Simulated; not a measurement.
Single-point calculation, with input and output: In4Cu4CS8O2 (part 2 of 2)

Continued. System: In4Cu4CS8O2 (slab, 19 atoms in the cell). Method: DFT PBE+D3(BJ), scalar-relativistic, plane waves, PAW, no spin polarisation; cutoff 420 eV, 3×3×1 k-mesh, Gaussian smearing of 0.1 eV. The structure derives from an entry of the Crystallography Open Database. It belongs to a series of runs on one base structure; here: the whole at its places in the relaxed adsorbed structure.

Geometry of the input (Å; fractional positions):
```
6.7771  0.0000  0.0000
2.3056  6.3729  0.0000
0.0000  0.0000  25.8771
S  0.8593  0.8907  0.3092
In -0.0000  0.5000  0.3139
Cu 0.5000  0.0000  0.3139
S  0.3907  0.3593  0.3186
S  0.3907  0.8593  0.3844
In 0.0000  0.0000  0.3891
Cu 0.5000  0.5000  0.3891
S  0.8593  0.3907  0.3938
S  0.3420  0.4010  0.4597
In 0.4934  0.0138  0.4637
Cu -0.0188  0.4892  0.4707
S  0.8833  0.8540  0.4682
S  0.9005  0.3585  0.5458
In 0.5380  0.5231  0.5251
Cu 0.0300  0.0314  0.5186
S  0.3649  0.8977  0.5445
O  0.9737  0.7342  0.6291
C  1.1308  0.6040  0.6179
O  1.2925  0.4745  0.6077
```

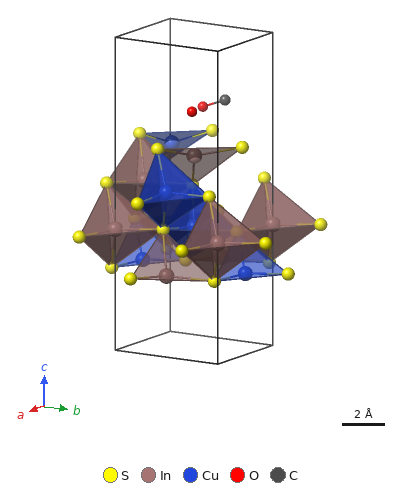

**Figure 1.** The structure (polyhedral view of the cell of the calculation, with the vacuum cut short, seen slightly off an axis; polyhedra are completed across the faces of the cell).

## The program's output, continued
```
SCF iter   1: F=—  HF=-57502.424885 eV  |F-HF|=—  |Δ(HF+E_count)|=         —  Δρ=3.03e-3  dr2=1.36e-1  ethr=1.77e-3  p=-0.092 e·Å  D=-1.49e-2 V/Å  ΔV_dip=0.38 eV  dr2_dipole=1.82e-2  V_vac-E_F(+/−)=4.90/4.52 eV  ⟨swp⟩=6.4  Hψ=2509  notcnv=0  defer=19
efield: sawtooth ramp at fractional position 0.9491 (placed from the atoms, in the widest stretch of the axis that holds none; the zero of the levels goes with the place), width 0.0400; the density the first Hamiltonian is built on has a dipole p = -0.092 e·Å; the dipole correction subtracts the counter field D = -1.49e-2 V/Å, which shifts the + side's vacuum level by +0.38 eV against the − side's; the planar-averaged density in the ramp window peaks in size at 2.4e-6 e/Å³
preconditioner: auto → LDOS  [insulator: Δε(μ)=0.243 eV  Ē_g=10.842 eV  σ=0.100 eV  W_gap=0.91  n_scr=172 (ndim 8)  ℏωp=13.9 eV  f_vac=0.626  D(μ)=0.57/eV (n_scr^D=2)  ε∞_Penn≈2.6  β→1.0]
SCF iter   2: F=—  HF=-57502.465435 eV  |F-HF|=—  |Δ(HF+E_count)|=   4.05e-2  Δρ=4.48e-3  dr2=2.75e-1  ethr=7.11e-5  p=0.113 e·Å  D=1.82e-2 V/Å  ΔV_dip=-0.47 eV  dr2_dipole=2.09e-2  V_vac-E_F(+/−)=4.05/4.52 eV  ⟨swp⟩=3.0  Hψ=1141  notcnv=0  defer=73
SCF iter   3: F=—  HF=-57502.414732 eV  |F-HF|=—  |Δ(HF+E_count)|=   5.07e-2  Δρ=2.49e-3  dr2=5.96e-2  ethr=7.11e-5  p=0.015 e·Å  D=2.44e-3 V/Å  ΔV_dip=-0.06 eV  dr2_dipole=1.20e-3  V_vac-E_F(+/−)=4.46/4.52 eV  ⟨swp⟩=3.0  Hψ=1176  notcnv=0  defer=61
SCF iter   4: F=—  HF=-57502.402940 eV  |F-HF|=—  |Δ(HF+E_count)|=   1.18e-2  Δρ=5.64e-4  dr2=4.50e-3  ethr=3.11e-5  p=0.023 e·Å  D=3.67e-3 V/Å  ΔV_dip=-0.10 eV  dr2_dipole=2.31e-4  V_vac-E_F(+/−)=4.41/4.51 eV  ⟨swp⟩=2.0  Hψ=936  notcnv=0  defer=61
SCF iter   5: F=—  HF=-57502.402616 eV  |F-HF|=—  |Δ(HF+E_count)|=   3.24e-4  Δρ=3.52e-4  dr2=1.26e-3  ethr=2.34e-6  p=0.026 e·Å  D=4.25e-3 V/Å  ΔV_dip=-0.11 eV  dr2_dipole=1.45e-5  V_vac-E_F(+/−)=4.39/4.50 eV  ⟨swp⟩=2.0  Hψ=898  notcnv=0  defer=61
SCF iter   6: F=—  HF=-57502.402653 eV  |F-HF|=—  |Δ(HF+E_count)|=   3.70e-5  Δρ=2.01e-4  dr2=4.51e-4  ethr=6.55e-7  p=0.029 e·Å  D=4.65e-3 V/Å  ΔV_dip=-0.12 eV  dr2_dipole=6.50e-7  V_vac-E_F(+/−)=4.38/4.50 eV  ⟨swp⟩=2.2  Hψ=900  notcnv=0  defer=61
SCF iter   7: F=—  HF=-57502.402776 eV  |F-HF|=—  |Δ(HF+E_count)|=   1.23e-4  Δρ=1.18e-4  dr2=1.53e-4  ethr=2.35e-7  p=0.028 e·Å  D=4.47e-3 V/Å  ΔV_dip=-0.12 eV  dr2_dipole=2.64e-6  V_vac-E_F(+/−)=4.39/4.50 eV  ⟨swp⟩=2.2  Hψ=769  notcnv=0  defer=61
SCF iter   8: F=—  HF=-57502.402835 eV  |F-HF|=—  |Δ(HF+E_count)|=   5.86e-5  Δρ=4.44e-5  dr2=2.26e-5  ethr=7.97e-8  p=0.027 e·Å  D=4.44e-3 V/Å  ΔV_dip=-0.11 eV  dr2_dipole=4.34e-7  V_vac-E_F(+/−)=4.39/4.50 eV  ⟨swp⟩=2.0  Hψ=908  notcnv=0  defer=61
SCF iter   9: F=—  HF=-57502.402780 eV  |F-HF|=—  |Δ(HF+E_count)|=   5.50e-5  Δρ=1.76e-5  dr2=3.31e-6  ethr=1.18e-8  p=0.027 e·Å  D=4.45e-3 V/Å  ΔV_dip=-0.12 eV  dr2_dipole=1.68e-8  V_vac-E_F(+/−)=4.39/4.50 eV  ⟨swp⟩=2.0  Hψ=831  notcnv=0  defer=60
SCF iter  10: F=—  HF=-57502.402788 eV  |F-HF|=—  |Δ(HF+E_count)|=   8.12e-6  Δρ=5.84e-6  dr2=3.36e-7  ethr=1.72e-9  p=0.027 e·Å  D=4.44e-3 V/Å  ΔV_dip=-0.12 eV  dr2_dipole=8.24e-9  V_vac-E_F(+/−)=4.39/4.50 eV  ⟨swp⟩=2.0  Hψ=904  notcnv=0  defer=60
SCF iter  11: F=-57502.402792 eV  HF=-57502.402791 eV  |F-HF|=1.08e-6  |Δ(HF+E_count)|=   2.99e-6  Δρ=2.17e-6  dr2=4.85e-8  ethr=5.21e-11  p=0.028 e·Å  D=4.46e-3 V/Å  ΔV_dip=-0.12 eV  dr2_dipole=4.52e-10  V_vac-E_F(+/−)=4.39/4.50 eV  ⟨swp⟩=16.0  Hψ=2891  notcnv=0
SCF 1 converged in 11 iterations: F = -57502.402792 eV  dr2 = 4.85e-8
  greatest PAW one-centre occupation: 1.000 electrons in one spin orbital (limit 2), on the Cu atom at site 2 (counted from 0), in its partial waves of l = 0
SCF converged after 11 iterations
Free energy (F): -57502.402792 eV
Harris-Foulkes:  -57502.402791 eV  (|F-HF|=1.08e-6)
Internal energy: -57502.396048 eV  (E = F + TS)
E sigma→0 (E₀):  -57502.399420 eV
Entropy (-TS):   -0.006743 eV (-0.355 meV/atom)
Fermi energy:    -0.369520 eV
Dipole field:    D = 0.004467 V/Å  (p = 0.027591 e·Å, saw-weighted, corrected)
Work function:   Φ+ = 4.3856 eV   Φ− = 4.5012 eV
Levels:          The Fermi level and band energies are counted from a zero that moves with the ramp; work functions are not
--- Per-component energies (eV) ---
  E_band       = -3891.346397
  E_kinetic    = 3457.363749
  E_local      = -182391.430273  (includes V_loc(G=0)·N_el)
  E_nonlocal   = 3413.096051
  E_hartree    = 88303.289615
  E_xc         = -2178.634603
  E_vxc        = -1788.663625  (∫ρ·V_xc dr)
  E_paw        = -28517.529974  (= ΣΔE_a)
  E_vpaw       = -3188.930327  (= ΣTr[D̂ρ^β])
  E_aug_tail   = 0.006085  (compensation charges beyond the density's cutoff)
  E_efield     = 0.000062  (sawtooth field / dipole correction)
  E_vefield    = 0.634368  (∫n·V_field dr)
  E_ewald      = 60415.506223
  E_disp       = -4.062983  (pairwise vdW)
  E_smearing   = -0.006743  (= −TS)
  E_closure    = 0.000000  (closes the sum)
  Σ components = -57502.402792   (vs F -57502.402792, Δ=0.00e0)
--- Forces (eV/Å), atoms counted from 1 ---
  atom   1  S     -0.33728656    -0.11618380    -0.50040468
  atom   2  In     1.03625177     0.09332128     0.36100096
  atom   3  Cu     0.66757168     0.63471054     0.99903250
  atom   4  S     -0.48059749    -0.18956201    -0.61505136
  atom   5  S     -0.19349910    -0.11417802    -0.27529804
  atom   6  In    -0.13239949    -0.21023140    -0.10867976
  atom   7  Cu    -0.12145168    -0.09781672    -0.07482740
  atom   8  S     -0.44080174    -0.00675844     0.20169627
  atom   9  S      0.00111783    -0.00017763     0.00672496
  atom  10  In     0.00212939    -0.00209969     0.00142864
  atom  11  Cu    -0.00171493    -0.00197166     0.00451840
  atom  12  S     -0.00344915     0.00177717     0.00047116
  atom  13  S      0.00906247     0.00334648     0.00682722
  atom  14  In     0.00095517     0.00389422    -0.00206943
  atom  15  Cu     0.00096397     0.00215069    -0.00104513
  atom  16  S      0.00354562     0.00617909    -0.00377020
  atom  17  O     -0.01632610     0.01993930     0.00608551
  atom  18  C      0.01887133    -0.02398598    -0.00780978
  atom  19  O     -0.01299572    -0.00236439     0.00118005
  max |Σ_I F_I| component: 5.27e-5 eV/Å
--- Band table (eV; the first three rows and the last of 5) ---
  k-point 0: bands = ["-112.4343", "-112.3262", "-112.3005", "-111.8063", "-69.8594", "-69.8224", "-69.7996", "-69.7782", "-69.7381", "-69.7342", "-69.6848", "-69.6666", "-69.6370", "-69.2455", "-69.2120", "-69.1680", "-25.3184", "-24.3389", "-15.8975", "-15.8305", "-15.8090", "-15.7564", "-15.7246", "-15.6610", "-15.5605", "-15.5337", "-15.4969", "-15.4888", "-15.4757", "-15.4147", "-15.4016", "-15.3913", "-15.3610", "-15.3476", "-15.3325", "-15.3247", "-15.1992", "-15.1870", "-14.4356", "-13.6404", "-13.3226", "-13.2423", "-13.0329", "-12.8302", "-12.7657", "-12.3203", "-10.2404", "-9.0520", "-8.8953", "-8.8604", "-7.1927", "-7.0769", "-6.7852", "-6.2891", "-5.8505", "-5.5600", "-5.3838", "-5.3175", "-5.2068", "-4.8260", "-4.8104", "-4.6421", "-4.5280", "-4.2773", "-4.1673", "-4.0997", "-4.0868", "-4.0562", "-3.9780", "-3.8880", "-3.7874", "-3.6389", "-3.4263", "-3.3579", "-3.1328", "-2.9367", "-2.6655", "-2.5815", "-2.4873", "-2.4363", "-2.3140", "-2.2605", "-2.2205", "-2.1662", "-2.0691", "-2.0420", "-1.9512", "-1.7843", "-1.7550", "-1.5793", "-1.4830", "-1.2710", "-1.2014", "-0.7604", "-0.6735", "-0.4491", "-0.2903", "0.3996", "0.9455", "1.5123", "1.8810", "2.2875", "2.6500", "2.9076", "3.0268", "3.0680", "3.2908", "3.3658", "3.5971", "3.6707", "3.9204", "4.0141", "4.2020", "4.3634", "4.4598", "4.5620"]
  k-point 1: bands = ["-112.4343", "-112.3262", "-112.3005", "-111.8063", "-69.8594", "-69.8224", "-69.7996", "-69.7782", "-69.7381", "-69.7341", "-69.6848", "-69.6666", "-69.6370", "-69.2455", "-69.2120", "-69.1680", "-25.3184", "-24.3390", "-15.9036", "-15.8324", "-15.8265", "-15.7480", "-15.7216", "-15.6561", "-15.5580", "-15.5367", "-15.5092", "-15.4883", "-15.4733", "-15.4136", "-15.4022", "-15.3930", "-15.3680", "-15.3428", "-15.3284", "-15.3156", "-15.2012", "-15.1863", "-14.2009", "-13.6027", "-13.4941", "-13.2485", "-13.0600", "-12.9552", "-12.7981", "-12.3845", "-10.2404", "-9.0518", "-8.8955", "-8.8599", "-7.0212", "-6.7569", "-6.5687", "-6.2447", "-5.8283", "-5.4904", "-5.3467", "-5.3230", "-5.2300", "-4.9115", "-4.7804", "-4.6838", "-4.5681", "-4.5209", "-4.3236", "-4.1723", "-4.1493", "-4.0557", "-3.9602", "-3.9102", "-3.7751", "-3.7153", "-3.6350", "-3.3369", "-3.1465", "-2.8587", "-2.6000", "-2.5538", "-2.5045", "-2.4490", "-2.3566", "-2.2946", "-2.2389", "-2.1320", "-2.0358", "-1.9747", "-1.8713", "-1.8042", "-1.6816", "-1.6244", "-1.4148", "-1.3362", "-1.2434", "-1.1006", "-1.0119", "-0.7446", "-0.0248", "0.9944", "1.1783", "1.8076", "2.0603", "2.3337", "2.5934", "2.9713", "3.1055", "3.2484", "3.3374", "3.4195", "3.5586", "3.8440", "3.9439", "4.1430", "4.3136", "4.3936", "4.5410", "4.6424"]
  k-point 2: bands = ["-112.4343", "-112.3262", "-112.3005", "-111.8063", "-69.8594", "-69.8224", "-69.7996", "-69.7782", "-69.7381", "-69.7341", "-69.6848", "-69.6666", "-69.6370", "-69.2455", "-69.2120", "-69.1680", "-25.3184", "-24.3390", "-15.8943", "-15.8399", "-15.7999", "-15.7538", "-15.7223", "-15.6724", "-15.5637", "-15.5388", "-15.5051", "-15.4885", "-15.4781", "-15.4155", "-15.4070", "-15.3842", "-15.3590", "-15.3445", "-15.3303", "-15.3235", "-15.1992", "-15.1873", "-14.1915", "-13.6990", "-13.4018", "-13.2955", "-13.0340", "-12.9452", "-12.7646", "-12.4017", "-10.2351", "-9.0552", "-8.8969", "-8.8602", "-6.9335", "-6.9091", "-6.6120", "-6.1981", "-5.7201", "-5.6187", "-5.3648", "-5.2873", "-5.1674", "-4.9263", "-4.7983", "-4.6568", "-4.6036", "-4.4541", "-4.3570", "-4.1676", "-4.1070", "-4.0797", "-3.9990", "-3.8842", "-3.7938", "-3.7254", "-3.6463", "-3.2507", "-3.1354", "-2.9297", "-2.5836", "-2.4929", "-2.4458", "-2.4081", "-2.3153", "-2.2709", "-2.2094", "-2.1658", "-2.0764", "-1.9792", "-1.9054", "-1.8392", "-1.7746", "-1.6776", "-1.5278", "-1.4349", "-1.2589", "-1.0338", "-0.9631", "-0.5997", "-0.0696", "0.9515", "1.3851", "1.6926", "2.0202", "2.2626", "2.7113", "2.9212", "3.1040", "3.2301", "3.3128", "3.4616", "3.5413", "3.6741", "4.0299", "4.1764", "4.4145", "4.4669", "4.5951", "4.6126"]
  k-point 4: bands = ["-112.4343", "-112.3262", "-112.3005", "-111.8063", "-69.8594", "-69.8224", "-69.7996", "-69.7782", "-69.7381", "-69.7341", "-69.6848", "-69.6666", "-69.6370", "-69.2455", "-69.2120", "-69.1680", "-25.3184", "-24.3390", "-15.8995", "-15.8502", "-15.8054", "-15.7463", "-15.7160", "-15.6695", "-15.5789", "-15.5394", "-15.5122", "-15.4933", "-15.4654", "-15.4146", "-15.4040", "-15.3872", "-15.3615", "-15.3412", "-15.3270", "-15.3155", "-15.2012", "-15.1864", "-13.8898", "-13.6962", "-13.6276", "-13.2642", "-13.1727", "-12.9177", "-12.8526", "-12.3917", "-10.2373", "-9.0562", "-8.8958", "-8.8608", "-6.9445", "-6.7650", "-6.5478", "-6.3124", "-5.7548", "-5.4376", "-5.3704", "-5.2981", "-5.2298", "-5.0378", "-4.9631", "-4.5897", "-4.3823", "-4.3417", "-4.3079", "-4.2601", "-4.0997", "-4.0415", "-3.9834", "-3.9005", "-3.7681", "-3.6871", "-3.6497", "-3.2747", "-3.1384", "-2.8602", "-2.6208", "-2.5523", "-2.4578", "-2.4310", "-2.3691", "-2.2491", "-2.1866", "-2.1160", "-1.9861", "-1.9689", "-1.9145", "-1.8034", "-1.6950", "-1.6451", "-1.4721", "-1.3702", "-1.2325", "-1.1448", "-1.0318", "-0.7860", "0.0753", "1.2328", "1.4565", "1.5620", "1.6493", "2.2354", "2.5639", "2.9014", "3.0462", "3.1823", "3.2831", "3.4075", "3.6055", "3.7011", "3.8530", "4.0700", "4.2142", "4.4216", "4.4654", "4.6186"]
```

## Results in brief

- outcome: converged
- electrons treated: 192
- free energy: −57502.4028 eV
- work function, top face: 4.39 eV
- work function, bottom face: 4.50 eV
- Fermi energy: −0.370 eV
- gap on the k-point mesh: 0.16 eV
- work function (upper face): 4.39 eV
- largest force (length of the vector): 1.359 eV/Å
- hardware: 4 threads of Arm Neoverse V1, 24 GiB of memory available, shared host
- wall time: 29 s (CPU time 1.9 min)
- peak memory: 2.6 GiB

The run has no spin polarisation, so a magnetic state may lie lower.
